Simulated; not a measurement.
```xyz
12
Lattice="3.1058 0.0000 0.0000 -1.5529 2.6897 0.0000 0.0000 0.0000 18.8545" Properties=species:S:1:pos:R:3 pbc="T T T"
Ag    0.0000    0.0000    0.0000
Ag    1.5529    0.8966    6.2848
Ag    0.0000    1.7931   12.5697
Rh    0.0000    1.7931    3.1425
Rh    0.0000    0.0000    9.4272
Rh    1.5529    0.8966   15.7120
O     1.5529    0.8966    4.1491
O     0.0000    1.7931   10.4339
O     0.0000    0.0000   16.7188
O     0.0000    0.0000    2.1356
O     1.5529    0.8966    8.4206
O     0.0000    1.7931   14.7054
```

Space group R-3m; a cell that goes back to a database of computed crystals (as listed there, or changed since), not necessarily the ambient phase; started from the database_166 prototype, which need not be the ambient phase; computed without spin polarisation.

Method: DFT PBE, scalar-relativistic, plane waves, PAW.

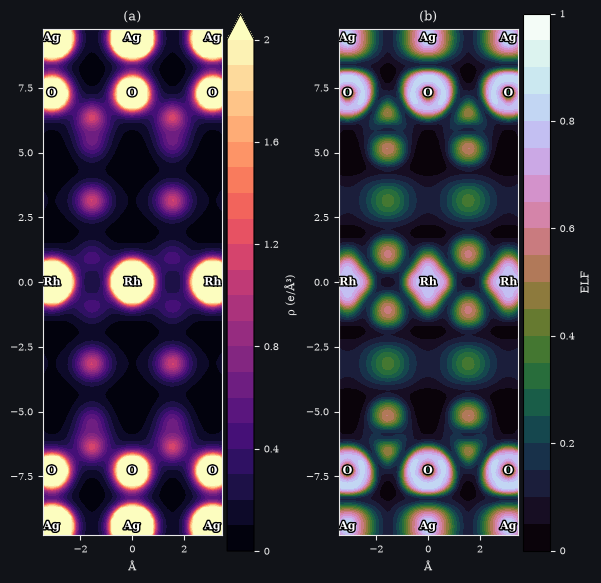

AgRhO₂. (a) valence electron density; (b) electron localisation function on the (010) plane of the conventional cell.

The density is the valence pseudo-density of a PAW calculation; it isn't the true density close to the nuclei.

> Interpret the plot.

The plane passes through Ag, Rh and O nuclei. Atoms just off the plane (Ag, 0.9 Å away, Rh, 0.9 Å away and O, 0.9 Å away) can leave unmarked features too. Ag–O (2.14 Å): ρ at the midpoint is about 0.57 e/Å³; the ELF peaks at about 0.85 in the valence shell of O, 0.6 Å from its nucleus, and drops to about 0.15 between the two atoms (no shared electron pair shows on this line). Between the atoms the lowest density in this plane is 0.03 e/Å³. The features right at Ag and Rh lie inside the PAW spheres, where the map follows smoothed inner orbitals and isn't to be read closely.

Timing: the PBE cell relaxation behind this (4 atoms in its input) took 1.8 min (wall time) on one thread of Arm Neoverse V1, with a peak memory of 0.51 GiB. The command was `dft run input.yaml --threads 1 --pin off --max-ram 2560MiB --backend cpu --events-out ev --progress --plain --runs-dir out`. The host was shared, and the program was a development build.
